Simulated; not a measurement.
Ga15SiAs16 (cell with a defect)

```
CELL_PARAMETERS angstrom
-5.74538 -5.74538 5.74538
5.74538 -5.74538 -5.74538
5.74538 5.74538 5.74538
ATOMIC_POSITIONS crystal
Si 0.25000 0.50000 0.25000
Ga 0.99817 0.50000 0.49748
Ga 0.49748 0.24817 0.25000
Ga 0.25000 0.24817 0.49748
Ga 0.00252 0.25252 0.75069
Ga 0.75000 0.50000 0.75000
Ga 0.49748 0.50000 0.99817
Ga 0.99817 0.74748 0.25000
Ga 0.75000 0.00000 0.25000
Ga 0.50183 0.99931 0.50183
Ga 0.25000 0.00000 0.75000
Ga 0.00252 0.00069 0.00252
Ga 0.75069 0.25252 0.00252
Ga 0.74931 0.75183 0.50183
Ga 0.50183 0.75183 0.74931
Ga 0.25000 0.74748 0.99817
As 0.25000 0.74442 0.25000
As 0.99859 0.74982 0.49982
As 0.49442 0.50000 0.25000
As 0.25000 0.50000 0.49442
As 0.00018 0.50000 0.74877
As 0.75123 0.75141 0.75123
As 0.49982 0.74982 0.99859
As 0.00018 0.99877 0.25000
As 0.74877 0.25018 0.25000
As 0.49982 0.24859 0.49982
As 0.25000 0.25018 0.74877
As 0.00558 0.25558 0.00558
As 0.74877 0.50000 0.00018
As 0.75123 0.00123 0.50141
As 0.50141 0.00123 0.75123
As 0.25000 0.99877 0.00018
```

The program warned that a starting moment wasn't kept; spin-polarised, but the moments vanished.

The calculation used an electronic-structure code, DFT PBE, scalar-relativistic, plane waves, PAW.

The density is the valence pseudo-density of a PAW calculation; it isn't the true density close to the nuclei.

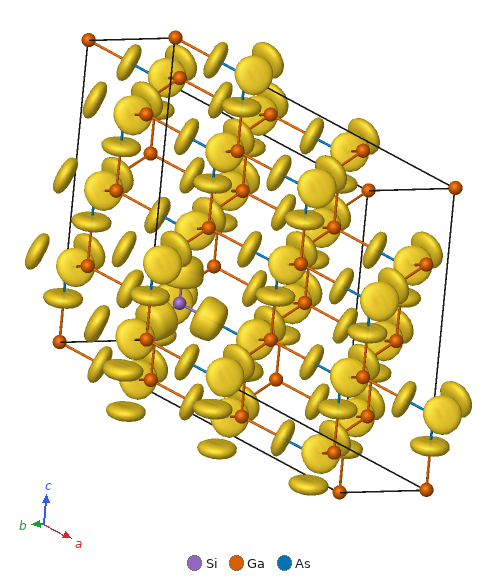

Figure 1. Isosurface of the electron localisation function at 0.7 (yellow), seen at an oblique angle. Core shells and regions of very low density are left out. Sticks mark near contacts.

Identify the bonds, lone pairs and shells in this picture.

Answer. At this value the surface marks out 60 regions between bonded As–Ga atoms and four regions between bonded As–Si atoms, counted in one cell of 32 atoms. Regions shared between cells count once.


Si–As (2.43 Å): the ELF peaks at about 0.90 between the atoms. Ga–As (2.48 Å): the ELF peaks at about 0.80 between the atoms.

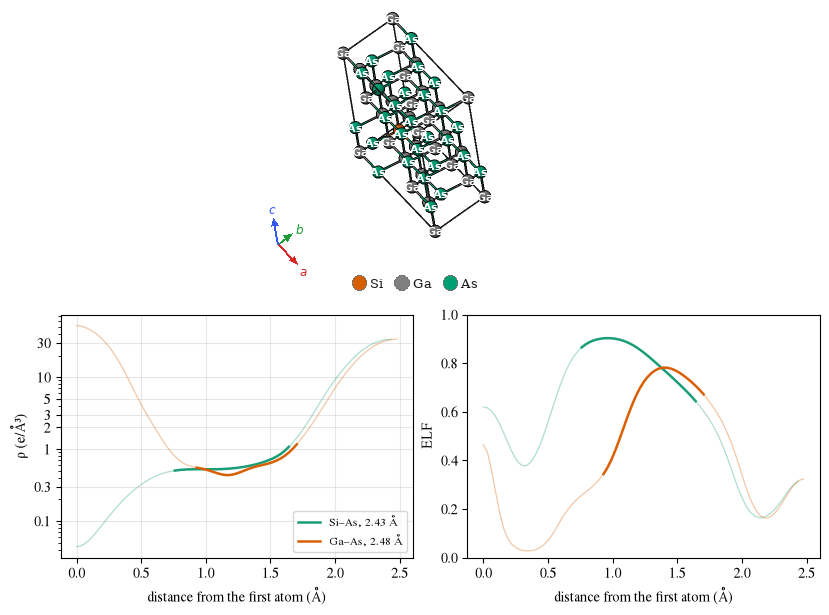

Figure 2. Valence charge density (pseudo) and ELF along straight lines between neighbouring atoms. Thin, pale parts lie inside the atomic spheres. The structure is drawn too.

Compare the contacts.

Answer. Si–As (2.43 Å): ρ is about 0.54 e/Å³ halfway; the ELF peaks at about 0.90 between the atoms.
Ga–As (2.48 Å): ρ at the midpoint is about 0.46 e/Å³; the ELF peaks at about 0.80 between the atoms.

Does the calculation give a band gap?

Answer. It has no gap at the Fermi level at this level of theory.

Timing: the PBE relaxation behind this (32 atoms in its input) took 88 s on 8 threads of Intel Xeon Platinum 8488C (Sapphire Rapids), with a peak memory of 4 GiB. Launch command: `dft run input.yaml --threads 8 --pin off --max-ram 22528MiB --backend cpu --events-out ev --progress --plain --runs-dir out`. The host was shared with other jobs. The program was a development build.
